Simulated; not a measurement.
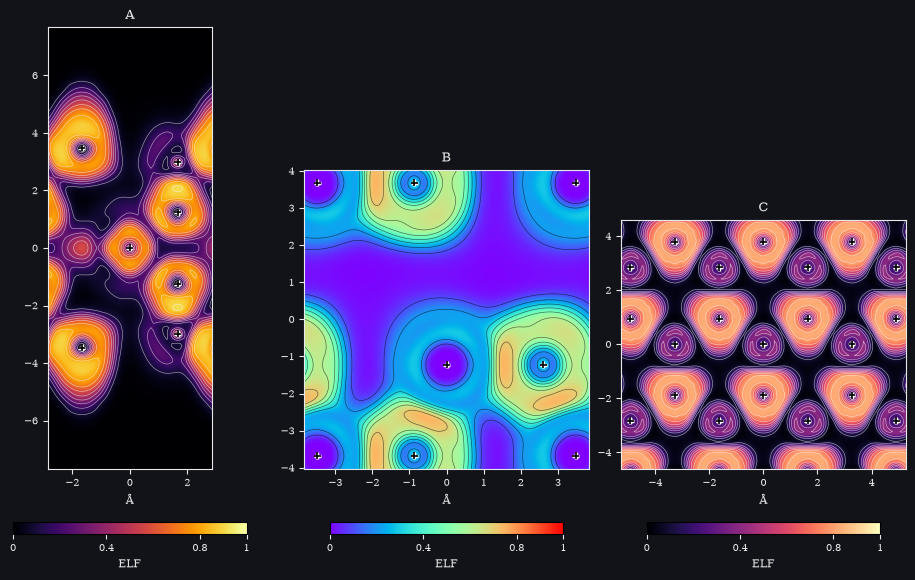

The electron localisation function of 3 systems, each on a plane through atoms (crosses mark nuclei in the plane).

All numbers below come from DFT, PBE, plane waves, PAW.

System 1: InAs, the (110) plane of the conventional cell. Space group P6₃mc; started from the wurtzite prototype, which need not be the ambient phase; changed on purpose from its base cell (hydrostatic strain -1.5%); computed pressure about 5 GPa in this cell.

```cif
data_structure
_symmetry_space_group_name_H-M 'P 1'
_symmetry_Int_Tables_number 1
_cell_length_a 4.2474
_cell_length_b 4.2474
_cell_length_c 6.9730
_cell_angle_alpha 90.000
_cell_angle_beta 90.000
_cell_angle_gamma 120.000
_cell_volume 108.94
loop_
_atom_site_label
_atom_site_type_symbol
_atom_site_fract_x
_atom_site_fract_y
_atom_site_fract_z
_atom_site_occupancy
In1 In 0.33333 0.66667 0.00034 1
In2 In 0.66667 0.33333 0.50034 1
As1 As 0.33333 0.66667 0.37466 1
As2 As 0.66667 0.33333 0.87466 1
```

System 2: Si2MoN4 (slab), the (110) plane of the calculation cell, a cut from vacuum to vacuum. Started from the MoSi2N4-type monolayer prototype, which need not be the ambient phase; not relaxed (largest force 0.3 eV/Å); computed without spin polarisation.

System 3: MgO, the (001) plane of the conventional cell. Space group P6₃/mmc; a cell that goes back to a database of computed crystals (as listed there, or changed since), not necessarily the ambient phase; started from the database structure prototype, which need not be the ambient phase; changed on purpose from its base cell (hydrostatic strain -6.0%); computed pressure about 42 GPa in this cell.

```
CELL_PARAMETERS angstrom
3.27678 0.00000 0.00000
-1.63839 2.83777 0.00000
0.00000 0.00000 3.93629
ATOMIC_POSITIONS crystal
Mg 0.66667 0.33333 0.75000
Mg 0.33333 0.66667 0.25000
O 0.66667 0.33333 0.25000
O 0.33333 0.66667 0.75000
```

Q: Match each panel to its system.

A: Panel A is system 2, Si2MoN4: the plane holds Mo, N and Si. Si–N (1.74 Å): the ELF peaks at about 0.90 between the atoms (a shared but strongly polarised pair). Panel B is system 1, InAs: the plane holds In and As. In–As (2.60 Å): the ELF peaks at about 0.75 between the atoms. Panel C is system 3, MgO: the plane holds Mg and O. Mg–O (1.89 Å): the ELF peaks at about 0.85 in the valence shell of O, 0.6 Å from its nucleus, and is about 0.30 at the midpoint: a closed-shell, largely ionic contact.

Wall times: PBE single point (2 runs, 4 atoms), 1.2 to 7.2 s each; PBE band structure (7 atoms), 9.8 s. They ran on 4 threads of Arm Neoverse V1. Launch command of the longest: `dft run input.yaml --threads 4 --pin off --max-ram 5529MiB --backend cpu --events-out ev --progress --plain --runs-dir out`. The times give a sense of scale, and aren't a controlled comparison. The hosts were shared, and the program was a development build.
